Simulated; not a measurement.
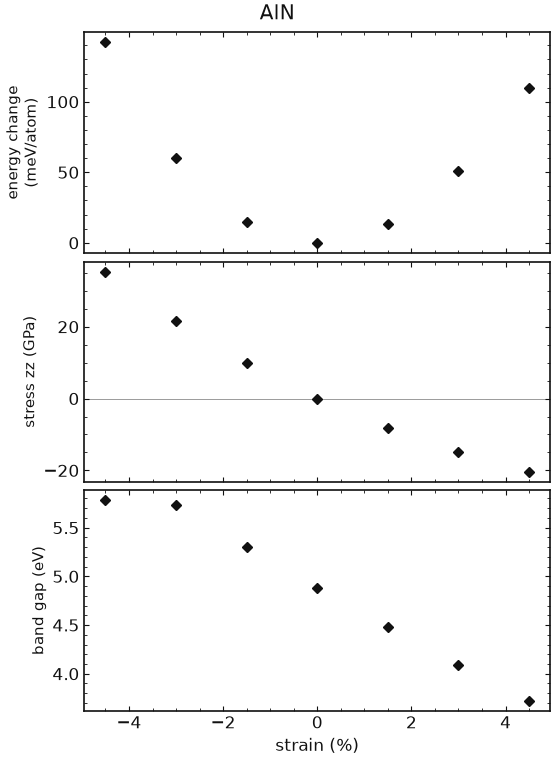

Method: energy, stress and cell of a relaxed crystal along a series of strains, atoms and what the cell freedom names relaxed within the symmetry; stress is positive in compression; plane waves with PAW datasets, Γ-centred k mesh; energies extrapolated to zero smearing. Level: r2SCAN, no spin polarisation.

- wave cutoff: 500 eV
- k mesh: 12×12×6
- occupations: Gaussian
- smearing width: 0.02 eV
- strain kind: isotropic
- cell freedom: cell held, all vectors scaled

The given structure:
```yaml
crystal:
  lattice:
    - [3.10670, 0.00000, 0.00000]
    - [-1.55335, 2.69048, 0.00000]
    - [0.00000, 0.00000, 4.97857]
  atoms:
    - { symbol: Al, position: [0.66667, 0.33333, 0.49920] }
    - { symbol: Al, position: [0.33333, 0.66667, 0.99920] }
    - { symbol: N, position: [0.66667, 0.33333, 0.88080] }
    - { symbol: N, position: [0.33333, 0.66667, 0.38080] }
```

**Figure.** Energy change, stress zz and band gap against strain for AlN, space group P6_3mc (No. 186).

The energy rises on both sides of the starting structure, which is therefore a minimum along this path. The energy change is 142 meV/atom at strain −4.5 % and 110 meV/atom at 4.5 %; the lowest computed point is at strain 0.0 % (0 meV/atom). The stress zz falls from 35.36 GPa at strain −4.5 % to −20.43 GPa at 4.5 %, and changes sign near 0.0 %. The band gap stays open and runs from 5.781 eV at strain −4.5 % to 3.723 eV at 4.5 %.

Input of one of the runs behind the figure:
```
crystal:
  lattice:
    - [3.1066970538, 0.0, 0.0]
    - [-1.5533485269, 2.6904785705, 0.0]
    - [0.0, 0.0, 4.9785739288]
  atoms:
    - { symbol: Al, position: [0.6666666667, 0.3333333333, 0.499204992] }
    - { symbol: Al, position: [0.3333333333, 0.6666666667, 0.999204992] }
    - { symbol: "N", position: [0.6666666667, 0.3333333333, 0.880795008] }
    - { symbol: "N", position: [0.3333333333, 0.6666666667, 0.380795008] }
basis:
  ecutwfc: 500
kpoints:
  mp_grid: { grid: [12, 12, 6] }
hamiltonian:
  xc: r2scan
scf:
  occupations: { method: gaussian, width: 0.02 }
output:
  forces: true
  stress: true
  eigenvalues: true
```

Launched with:
```bash
dft run input.yaml --threads 1 --pin off --max-ram 2560MiB --backend cpu --events-out ev --progress --plain --runs-dir out
```

Wall-clock times with 4 atoms in the input: r2SCAN single point, 6.9 s on one thread of Arm Neoverse V1; r2SCAN relaxation (6 runs), 11 to 14 s each on one thread of Intel Xeon 6975P-C (Granite Rapids). This isn't a like-for-like benchmark. The hosts were shared, and the program was a development build.
